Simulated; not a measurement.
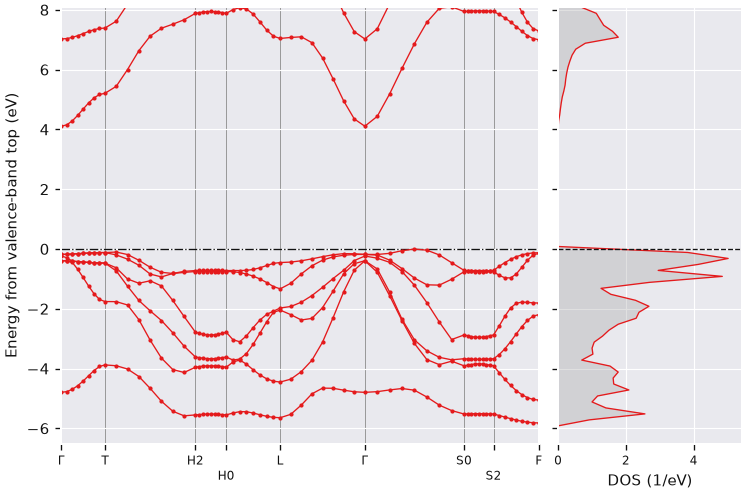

Band structure and density of states. Energies are counted from the top of the valence band. The path runs straight from each named point to the next.

Which of these calculations gave it?
A. ZrB, space group Fm-3m (No. 225), 2 atoms in the cell; PBE
B. La, space group P6_3/mmc (No. 194), 2 atoms in the cell; PBE+SOC
C. LiGaO₂, space group R-3m (No. 166), 4 atoms in the cell; PBE
D. LaN, space group Fm-3m, 2 atoms in the cell; r2SCAN

C. An insulator. The gap along this path is 4.11 eV and indirect, from the valence-band top between Γ and S0 to the conduction-band bottom at Γ; the smallest direct gap is 4.29 eV, at Γ. The top valence band spans 0.8 eV and the lowest conduction band 4.0 eV. The direct gaps are 5.33 eV at T, 7.50 eV at L and 8.66 eV at S0. A rhombohedral lattice: the path Γ–T–H2–H0–L–Γ–S0–S2–F runs through the special points of its Brillouin zone.

DFT, PBE, all-electron LAPW, scalar-relativistic, no spin polarisation, 12×12×12 k mesh.

The cell is at 6 GPa in this functional.

Time and hardware: 4 timed runs behind this (inputs of 2 to 4 atoms) took 8 s to 1.9 min of wall time each, on one thread (processor not recorded). The program was a development build.
